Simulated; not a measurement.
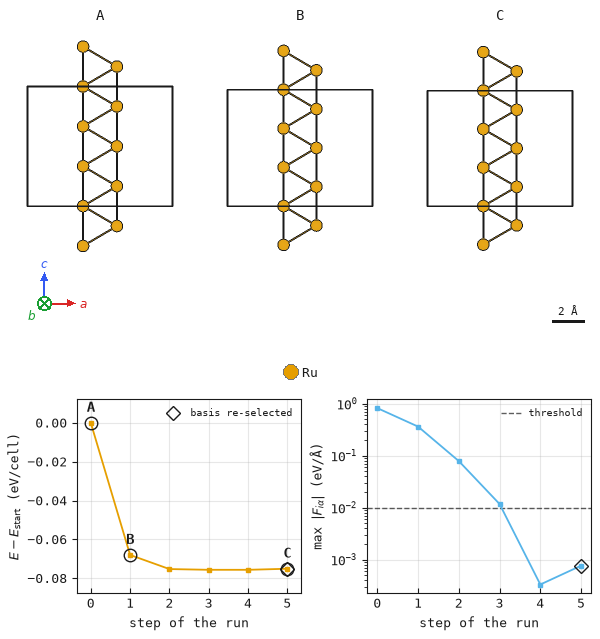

Frames of a relaxation of a wire of composition Ru, marked on the history of the run. Style: ball-and-stick. Shown: the 3 repeat of the cell, with the vacuum cut short, along the b axis.

Case: strip chain of atoms.

Theory: DFT PBEsol, scalar-relativistic, plane waves, PAW.

Input
```yaml
crystal:
  lattice:
    - [11.1, 0.0, 0.0]
    - [0.0, 9.3, 0.0]
    - [0.0, 0.0, 2.5115556483]
  atoms:
    - { symbol: Ru, position: [0.4039435627, 0.5, 0.0], spin: 1.5 }
    - { symbol: Ru, position: [0.5960564373, 0.5, 0.5], spin: 1.5 }
basis:
  ecutwfc: 420
kpoints:
  mp_grid: { grid: [1, 1, 26] }
hamiltonian:
  xc: pbesol
scf:
  occupations: { method: gaussian, width: 0.05 }
output:
  forces: true
  stress: true
  eigenvalues: true
  populations: true
  write_density: true
  write_potential: true
  elf: true
  volumetric_format: npy
magnetization:
  spin_polarized: true
relax:
  adjacent_minimum: "off"
  f_tol: 0.01
  max_steps: 45
  cell: { fix: [a, b, alpha, beta, gamma], stress_tol: 0.03 }
```

Command:
```bash
dft run input.yaml --threads 2 --pin off --max-ram 5120MiB --backend cpu --events-out ev --progress --plain --runs-dir out
```

**What happens along the run?**

The energy falls by 75.1 meV per cell of the calculation in 4 accepted moves (5 points after the start). The largest force component goes from 0.82 to 0.00076 eV/Å. The SCF was repeated once at an unchanged geometry on a basis and grid sized afresh for the cell, which shifted the energy by 0.5 meV per cell of the calculation at most. The largest moves relative to the structure's centre, 0.014 Å, are those of Ru1 and Ru2. Along the periodic axis the drawn cell goes c 7.535 → 7.276 Å (−3.4 %). Some distances before and after: Ru1–Ru1 2.512 → 2.425 Å, Ru1–Ru2 2.475 → 2.428 Å. Energy changes below include the shifts from bases selected anew. From step 0 to 1: Ru atoms move most (0.03 Å), energy −68.0 meV per cell of the calculation. From step 1 to 5: Ru atoms move most (0.02 Å), energy −7.1 meV per cell of the calculation.

```json
{"step": "0", "E − E(0), meV/atom": "0.00", "largest force component, eV/Å": "0.8220", "note": ""}
{"step": "1", "E − E(0), meV/atom": "-34.01", "largest force component, eV/Å": "0.3623", "note": ""}
{"step": "2", "E − E(0), meV/atom": "-37.64", "largest force component, eV/Å": "0.0786", "note": ""}
{"step": "3", "E − E(0), meV/atom": "-37.83", "largest force component, eV/Å": "0.0117", "note": ""}
{"step": "4", "E − E(0), meV/atom": "-37.83", "largest force component, eV/Å": "0.0003", "note": ""}
{"step": "5", "E − E(0), meV/atom": "-37.56", "largest force component, eV/Å": "0.0008", "note": "same geometry, new basis"}
```

Limits of the set-up: the k-point mesh may be coarse for a cell with partly filled bands.

A run of the PBEsol cell relaxation behind this (2 atoms in its input) took 73 s of wall time on 2 threads of Arm Neoverse N1, with a peak memory of 0.56 GiB. The host was shared, and the program was a development build.
